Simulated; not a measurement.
# SnS2: the cost of one run

Computed with an electronic-structure code (DFT PBE+D3(BJ), scalar-relativistic, plane waves, PAW, unless a step's input says otherwise).

21 further runs of the same task are left out: 21 set aside as unsound or not needed.

## (1) The system as given

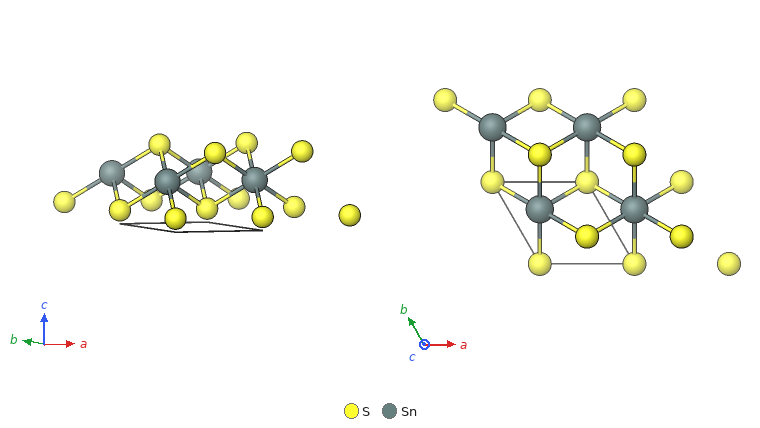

Start, viewed from the side (left, normal up) and from above (right); sulfur yellow, tin teal; 2×2 surface cells, with atoms on the cell's edges repeated; the outline under the slab is one cell, and the vacuum is left out.

As a file:

```
S Sn
1.0
     3.88500    0.00000    0.00000
    -1.94250    3.36451    0.00000
     0.00000    0.00000   31.91554
S Sn
2 1
Direct
  0.00000 0.00000 0.45714
  0.66667 0.33333 0.54289
  0.33333 0.66667 0.50001
```

This is the geometry of the first run shown, built on a cell relaxed beforehand with the same method.

## (2) What is varied

Atoms count from 1 in the order of the input.

The lattice constant and the thickness of a sheet are varied, nothing relaxed.

The axes are (1) lattice constant a of the sheet (both vectors scaled alike): 7 values from 3.445 to 3.885 Å; (2) thickness: height of S3 above S1, all heights scaled alike: 7 values from 2.737 to 3.200 Å.

Nothing else is relaxed. Points are written as (first, second).

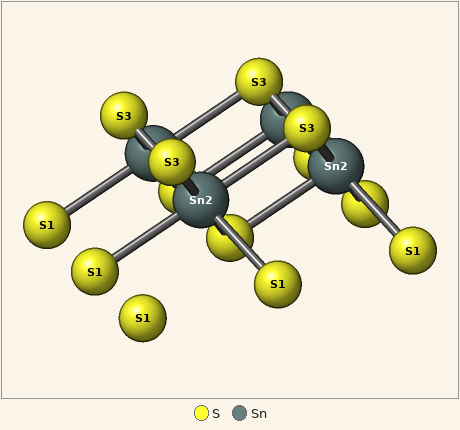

The geometry at (3.885 Å, 2.737 Å).

## (3) Grid point (3.885 Å, 2.737 Å)

Along c the cell is not periodic, so the sheet has no images above or below.

input.yaml reads:

```yaml
crystal:
  lattice:
    - [3.885, 0.0, 0.0]
    - [-1.9425, 3.3645086937, 0.0]
    - [0.0, 0.0, 31.9155374534]
  atoms:
    - { symbol: S, position: [0.0, 0.0, 0.4571355553] }
    - { symbol: Sn, position: [0.3333333333, 0.6666666667, 0.5000146772] }
    - { symbol: S, position: [0.6666666667, 0.3333333333, 0.5428931586] }
  periodic: [true, true, false]
basis:
  ecutwfc: 420
kpoints:
  mp_grid: { grid: [9, 9, 1] }
hamiltonian:
  xc: pbe
  dispersion: d3bj
scf:
  occupations: { method: gaussian, width: 0.02 }
output:
  forces: true
  stress: true
  eigenvalues: true
```

Command:

```bash
> dft run input.yaml --threads 1 --pin off --max-ram 3072MiB --backend cpu --events-out ev --progress --plain --runs-dir out
```

What time and memory should one allow on 1 thread of Intel Xeon Platinum 8488C (Sapphire Rapids), shared host?

About 4.7 s, with a peak of 0.65 GiB.
